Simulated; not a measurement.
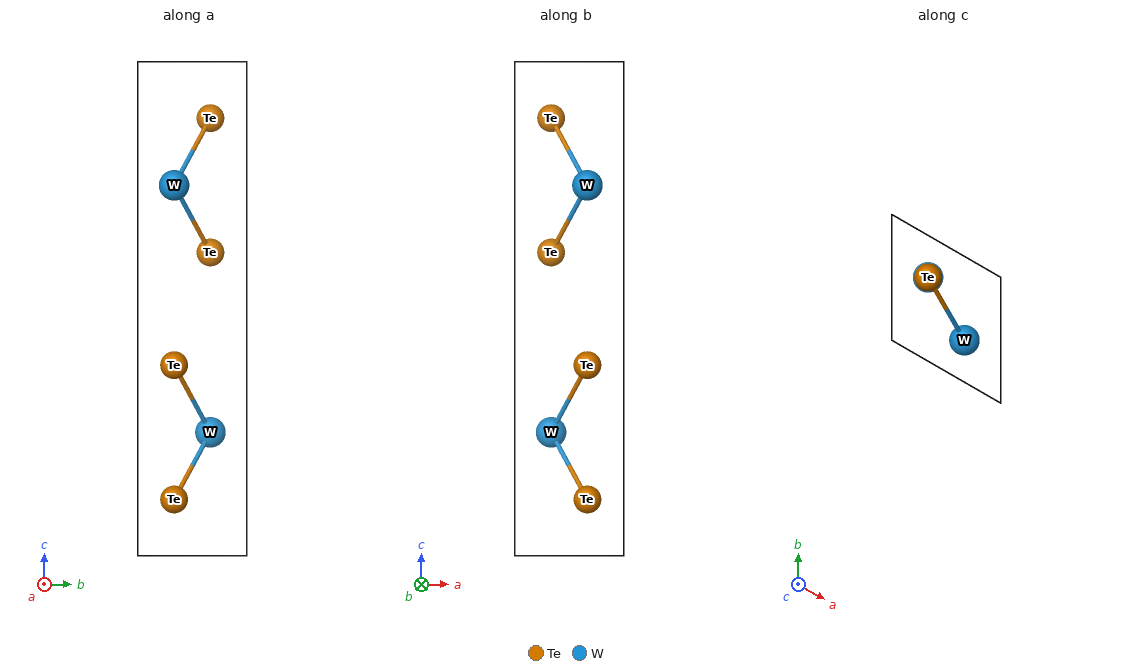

Shown here is a ball-and-stick view of the crystal, taken along the a axis, along the b axis and along the c axis. The lines enclose the conventional unit cell; boundary atoms appear with their images.

Connected in the drawing: Te–W up to 3.42 Å (cut-off distances).

### What is the formula unit?

Te2W. The cell holds 4 Te, 2 W, counting shared atoms by their share.

### Which space group does it belong to?

P6_3/mmc (No. 194), with Te on 4f and W on 2c.

### What structure family is shown?

2H molybdenite (MoS₂) type.

### What kind of network do the bonds form?

The contacts within bonding distance build Te2W layers parallel to (001).

The structure was taken from a structure listed in the Materials Project. Later steps of the study changed the cell or its atoms. The atoms were relaxed in a fixed cell with the program, DFT PBE+D3(BJ), scalar-relativistic, plane waves, PAW.

Timing: a run of the PBE+D3(BJ) relaxation behind this (6 atoms in its input) took 85 s on one thread of Intel Xeon Platinum 8259CL (Skylake/Cascade Lake), with a peak memory of 0.6 GiB. The host was shared, and the program was a development build.
